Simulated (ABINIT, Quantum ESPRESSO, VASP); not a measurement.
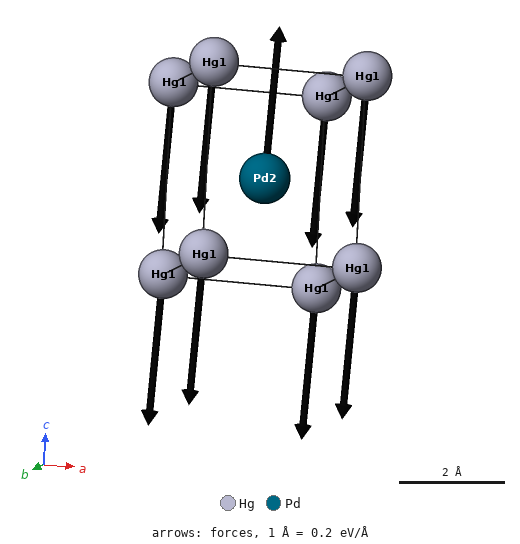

HgPd (2 atoms) with its atoms moved off their places at random, by some hundredths of an ångström. The arrows are the forces from Quantum ESPRESSO (SSSP 1.3 efficiency). The parent cell is a structure as deposited in the Crystallography Open Database.

```
Hg Pd
1.0
     3.02600    0.00000    0.00000
     0.00000    3.02600    0.00000
     0.00000    0.00000    3.70200
Hg Pd
1 1
Direct
  0.00940 0.99761 0.00729
  0.51049 0.50795 0.49088
```

The same cell was run in three programs or potential sets. Alike in all runs: functional PBE; k mesh 9 × 9 × 7 on the run's cell of 2 atoms; occupations fermi-dirac, width 0.05 eV; no spin polarisation; no spin-orbit coupling. The table gives the Cartesian components of the force on Hg1; with the net force removed, that on Pd2 is equal and opposite.

| program | Fx on Hg1 (eV/Å) | Fy on Hg1 (eV/Å) | Fz on Hg1 (eV/Å) |
| --- | --- | --- | --- |
| Quantum ESPRESSO (SSSP 1.3 efficiency) | 0.015 | 0.144 | -0.476 |
| ABINIT (JTH PAW PBE v2.0) | 0.015 | 0.146 | -0.489 |
| VASP (PBE potentials, release 64 Hg, Pd) | ? | ? | ? |

Estimate the row of VASP (PBE potentials, release 64 Hg, Pd).

(0.016, 0.150, -0.498) eV/Å on Hg1. The medians of the other rows are 0.015, 0.145, -0.482 eV/Å.

How well do the programs agree?

The size of the force spans 0.498 to 0.520 eV/Å. Against the median force vectors, the rows deviate by 0.010 eV/Å rms as a rule and by 0.013 eV/Å at most. With one functional throughout, the spread comes from potentials, basis sets and numerical settings. Deviations count direction as well as size.

Wall times with 2 atoms in the input: PBE single point in Quantum ESPRESSO, 3.2 min on one thread of Arm Neoverse V1. The hosts were shared with other jobs. Quantum ESPRESSO was version 7.5.
